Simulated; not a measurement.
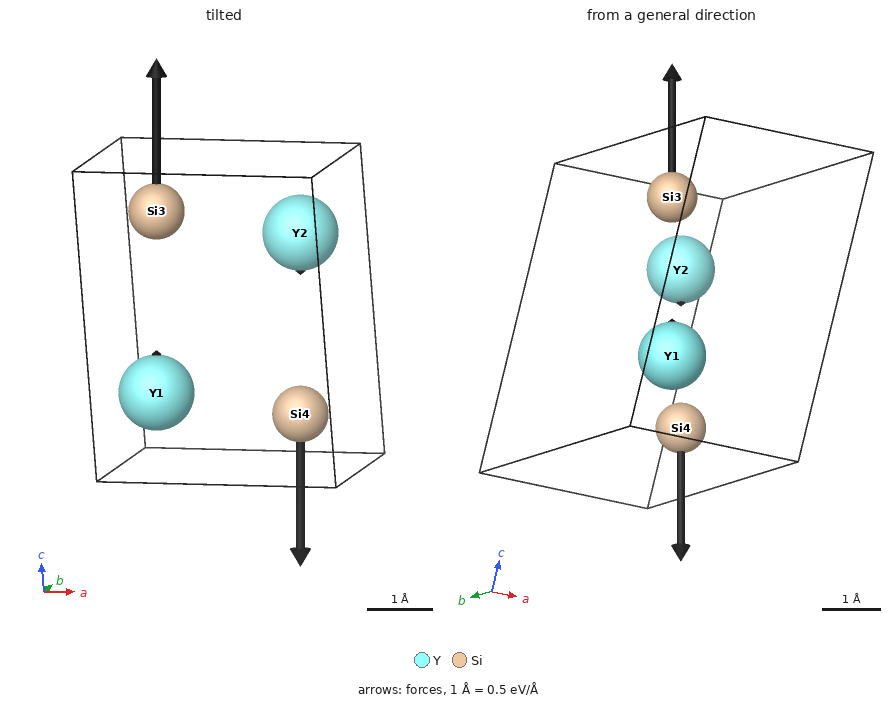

The figure gives a spheres-only picture of the atoms, viewed slightly off an axis and from a general direction. One cell (the run's own, in a reduced setting) is framed, with atoms on its boundary repeated. The arrows are the computed forces on the atoms.

System: YSi. Computational set-up: DFT PBE, scalar-relativistic, plane waves, PAW, plane waves up to 420 eV, k-points about 0.14 Å⁻¹ apart, Gaussian smearing of 0.1 eV, no spin polarisation.

### Judging by the arrows, is the geometry relaxed?

No. The atoms still feel forces of up to about 0.99 eV/Å, far above a usual threshold of 0.01 to 0.03 eV/Å.

### On which atom is the force largest?

Si3 and Si4, about 0.99 eV/Å.

The model was built from a structure listed in the Materials Project, with elements exchanged, so it need not be a known form of the compound. The cell was then strained or its atoms displaced on purpose. It was run through an electronic-structure code as a DFT input.

The PBE single point behind this (4 atoms in its input) needed 42 s of wall time on one thread (processor not recorded). The command was `dft run input.yaml --threads 1 --pin off --max-ram 1331MiB --backend cpu --events-out ev --progress --plain --runs-dir out`. The program was a development build.
